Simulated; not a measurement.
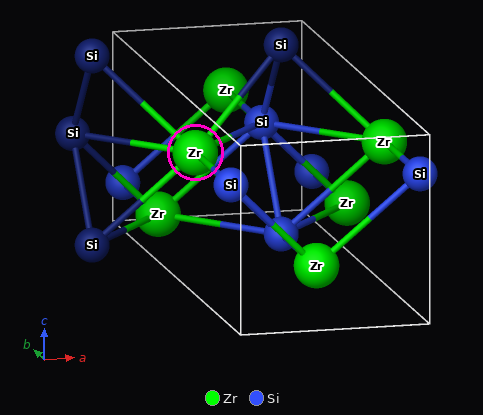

The crystal in a ball-and-stick representation, seen slightly off an axis. The lines enclose the drawn cell (a repeat of the simulation cell); boundary atoms appear with their images. The neighbours of the ringed atom that lie outside the box are added in fainter colours.

Cell: a = 3.764 Å, b = 9.917 Å, c = 3.748 Å, α = 90.00°, β = 90.00°, γ = 90.00°.

Pairs joined by sticks: Si–Si up to 2.58 Å, Si–Zr up to 3.46 Å (cut-off distances).

### What is the formula unit?

ZrSi. The cell holds 4 Zr, 4 Si, counting shared atoms by their share.

### Describe the circled atom and its bonds.

It is a zirconium atom, bonded to seven Si at about 2.7 to 2.9 Å.

### Describe the bonded network.

The bonds build a three-dimensional framework.

Provenance: a structure as deposited in the Crystallography Open Database. The cell was then strained or its atoms displaced on purpose. It went into a calculation with the program.

At this level of theory the cell isn't at rest (force components up to 0.6 eV/Å), so its distances can differ from those at equilibrium, the more so the softer the solid.

The PBE single point behind this (4 atoms in its input) took 3.4 min on one thread (processor not recorded). Command: `dft run input.yaml --threads 1 --pin off --max-ram 1331MiB --backend cpu --events-out ev --progress --plain --runs-dir out`. The program was a development build.
